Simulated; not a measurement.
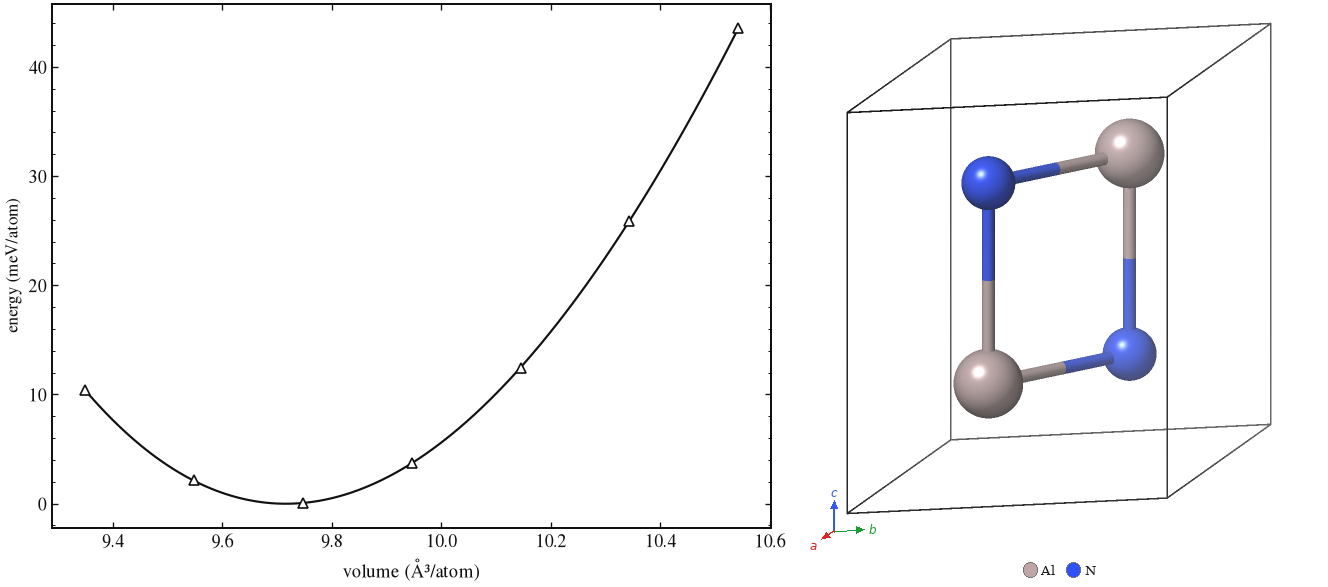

The picture above shows the energy against volume for AlN, space group P6_3/mmc (No. 194). The conventional cell is drawn beside the plot.

Starting cell:
```
CELL_PARAMETERS angstrom
3.31212 0.00000 0.00000
-1.65606 2.86838 0.00000
0.00000 0.00000 4.18756
ATOMIC_POSITIONS crystal
Al 0.66667 0.33333 0.25000
Al 0.33333 0.66667 0.75000
N 0.66667 0.33333 0.75000
N 0.33333 0.66667 0.25000
```

Calculation: plane-wave DFT, no spin polarisation; energies at scaled volumes of the given cell, shape and fractions fixed, counted from the fit's minimum, third-order Birch-Murnaghan fit. Level: r2SCAN.

```csv
setting,value
k mesh,9×9×7
occupations,Fermi–Dirac
smearing width,0.05 eV
potentials,built-in PAW
wave cutoff,500 eV
density cutoff,2000 eV
```

This calculation gives: equilibrium volume 9.72 Å³/atom and bulk modulus 227 GPa.

Now the level changes from r2SCAN to PBEsol. The second calculation uses wave cutoff 420.0 eV. Predict the effect.

The equilibrium volume rises from 9.72 to 9.78 Å³/atom (+0.6 %) and the bulk modulus falls from 227 to 215 GPa (−5.3 %).

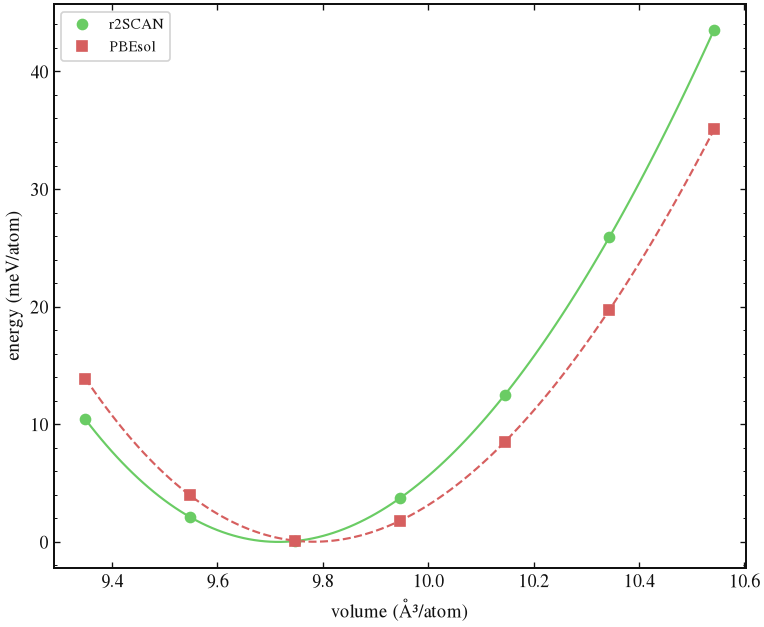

The two results together.

For both, limits of the calculation: the atomic fractions, and in a volume scan the shape, are frozen while scaling, which makes layered, chain and framework solids too stiff.

V0 and the bulk modulus come from third-order Birch–Murnaghan fits.

Wall times with 4 atoms in the input: PBEsol single point (7 runs), 0.95 to 1.3 s each; r2SCAN single point (7 runs), 2.1 to 2.9 s each; PBEsol equation of state, 7.5 s; r2SCAN equation of state, 17 s. They ran on one thread of Intel Xeon at 2.3 GHz. The times give a sense of scale, and aren't a controlled comparison. The hosts were shared, and the program was a development build.
